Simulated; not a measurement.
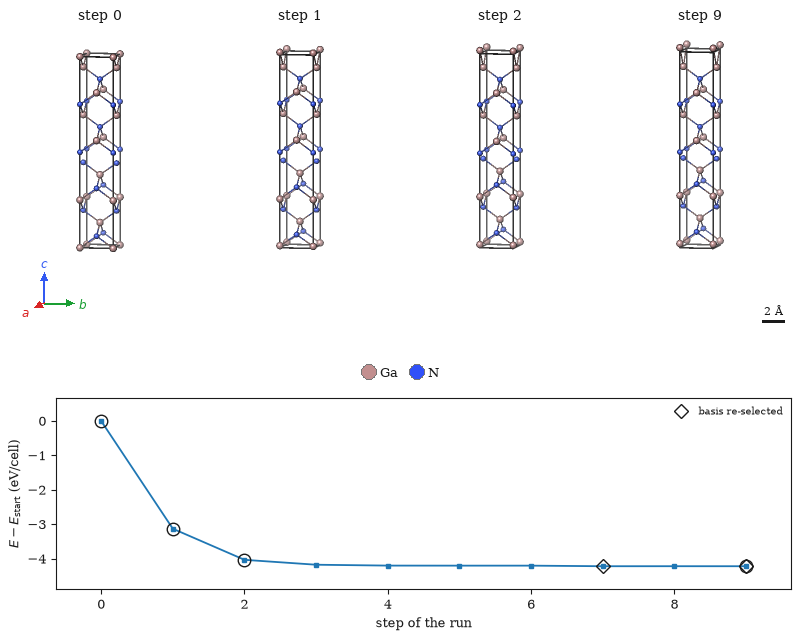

Frames of a relaxation of an interface cell of composition GaN, marked on the history of the run. A ball-and-stick model of the cell of the calculation, reduced to other axes, seen slightly off an axis. Lengths and directions refer to the drawn axes.

Case: antiphase boundary on (0 0 1), species swapped.

Computed with DFT PBE, scalar-relativistic, plane waves, PAW.

Input
```yaml
crystal:
  lattice:
    - [3.2162589221, 0.0, 0.0]
    - [0.0, 3.2162589221, 0.0]
    - [0.0, 0.0, 18.1939079512]
  atoms:
    - { symbol: Ga, position: [0.0, 0.0, 0.0] }
    - { symbol: Ga, position: [0.5, 0.5, 0.125] }
    - { symbol: "N", position: [0.0, 0.5, 0.1875] }
    - { symbol: "N", position: [0.5, 0.0, 0.0625] }
    - { symbol: Ga, position: [0.0, 0.0, 0.25] }
    - { symbol: Ga, position: [0.5, 0.5, 0.375] }
    - { symbol: "N", position: [0.0, 0.5, 0.4375] }
    - { symbol: "N", position: [0.5, 0.0, 0.3125] }
    - { symbol: "N", position: [0.0, 0.0, 0.5] }
    - { symbol: "N", position: [0.5, 0.5, 0.625] }
    - { symbol: Ga, position: [0.0, 0.5, 0.6875] }
    - { symbol: Ga, position: [0.5, 0.0, 0.5625] }
    - { symbol: "N", position: [0.0, 0.0, 0.75] }
    - { symbol: "N", position: [0.5, 0.5, 0.875] }
    - { symbol: Ga, position: [0.0, 0.5, 0.9375] }
    - { symbol: Ga, position: [0.5, 0.0, 0.8125] }
basis:
  ecutwfc: 420
kpoints:
  mp_grid: { grid: [8, 8, 2] }
hamiltonian:
  xc: pbe
scf:
  occupations: { method: gaussian, width: 0.05 }
output:
  forces: true
  stress: true
  eigenvalues: true
  populations: true
  write_density: true
  write_potential: true
  elf: true
  volumetric_format: npy
relax:
  adjacent_minimum: "off"
  f_tol: 0.02
  max_steps: 45
  cell: { fix: [a, b, alpha, beta, gamma], stress_tol: 0.1 }
```

Command:
```bash
dft run input.yaml --threads 2 --pin off --max-ram 5120MiB --backend cpu --events-out ev --progress --plain --runs-dir out
```

Describe the path.

The energy falls by 4.216 eV per cell of the calculation in 7 accepted moves (9 points after the start). The largest force component goes from 9.8 to 0.0073 eV/Å. Pressure: 9.83 GPa at the start and 0.71 GPa at the end. The SCF was repeated twice at an unchanged geometry on a basis and grid sized afresh for the cell, which shifted the energy by 17.0 meV per cell of the calculation at most. The largest moves relative to the cell, 0.40 Å, are those of Ga1 and Ga15. Ga15 goes along −c. By element the largest moves are Ga 0.40 Å, N 0.38 Å. The volume changes by +2.5 %, with a = b unchanged at 3.216 Å, c 18.194 → 18.652 Å (+2.5 %). Near-neighbour distances that change, for instance: Ga1–Ga15 1.970 → 2.535 Å, Ga11–N13 1.970 → 1.979 Å, Ga2–N3 1.970 → 1.962 Å, Ga1–N4 1.970 → 1.974 Å. Bond angles that change, for instance: Ga15–Ga1–Ga15 109.5° → 78.8°, N4–Ga1–Ga15 109.5° → 116.6°. Energy changes below include the shifts from bases selected anew. From step 0 to 1: Ga atoms move most (0.20 Å), volume +1.2 %, energy −3.128 eV per cell of the calculation. From step 1 to 2: N and Ga atoms move most (0.20 Å), volume +0.4 %, energy −0.903 eV per cell of the calculation. From step 2 to 9: Ga atoms move most (0.11 Å), volume +1.0 %, energy −0.186 eV per cell of the calculation.

```csv
step,"E − E(0), meV/atom","largest force component, eV/Å","pressure, GPa","volume, Å³/atom",note
0,0.00,9.7536,9.83,11.763,
1,-195.49,2.5947,3.65,11.899,
2,-251.91,1.2012,1.35,11.944,
3,-260.80,0.4388,0.96,12.068,
4,-262.37,0.1207,0.79,12.051,
5,-262.45,0.0232,0.74,12.047,
6,-262.46,0.0028,0.76,12.046,
7,-263.52,0.0029,0.87,12.046,"same geometry, new basis"
8,-263.49,0.0073,0.71,12.059,
9,-263.52,0.0073,0.71,12.059,"same geometry, new basis"
```

The PBE cell relaxation behind this (16 atoms in its input) took 3.5 min of wall time on 2 threads of Intel Xeon 6975P-C (Granite Rapids), with a peak memory of 0.99 GiB. The host was shared, so the time is rough. The program was a development build.
